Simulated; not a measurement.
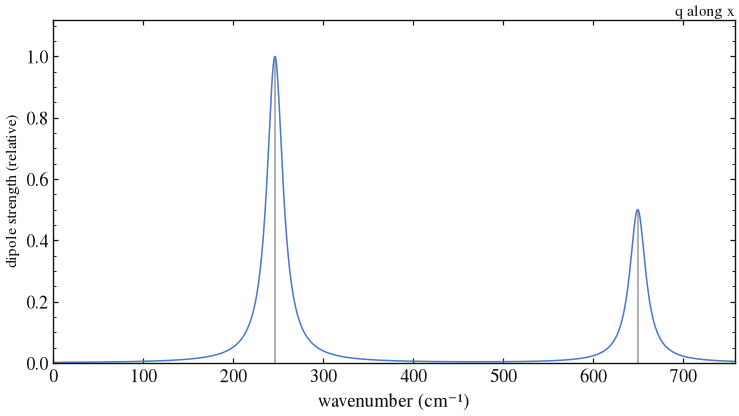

Calculation: optical phonons of an insulator on the approach to the zone centre along x, y and z with the field of polar modes, imaginary frequencies are negative; plane waves with PAW datasets. Level: PBEsol, no spin polarisation.

```json
{"setting": "wave cutoff", "value": "420 eV"}
{"setting": "k mesh", "value": "8×8×8"}
{"setting": "occupations", "value": "fixed"}
{"setting": "pressure", "value": "0 GPa"}
```

Starting cell:
```xyz
3
Lattice="0.0000 2.5320 2.5320 2.5320 0.0000 2.5320 2.5320 2.5320 0.0000" Properties=species:S:1:pos:R:3 pbc="T T T"
Zr    0.0000    0.0000    0.0000
O     1.2660    1.2660    1.2660
O     3.7980    3.7980    3.7980
```

Figure. Polar optical modes, transverse and longitudinal, approaching the zone centre along x for ZrO₂, space group Fm-3m (No. 225). Lines are broadened by Lorentzians of 22 cm⁻¹ full width; the spectrum is scaled to its strongest line.

The transverse (TO, twofold) lines lie at 246.3 and the longitudinal (LO) ones at 649.5 cm⁻¹, the same along x, y and z by the cubic symmetry.

Timing: a run of the PBEsol phonon calculation behind this took 6.3 min of wall time on one thread of Arm Neoverse V1, with a peak memory of 1 GiB. Command: `dft run input.yaml --threads 1 --pin off --max-ram 4096MiB --backend cpu --events-out ev --progress --plain --runs-dir out`. The host was shared, and the program was a development build.
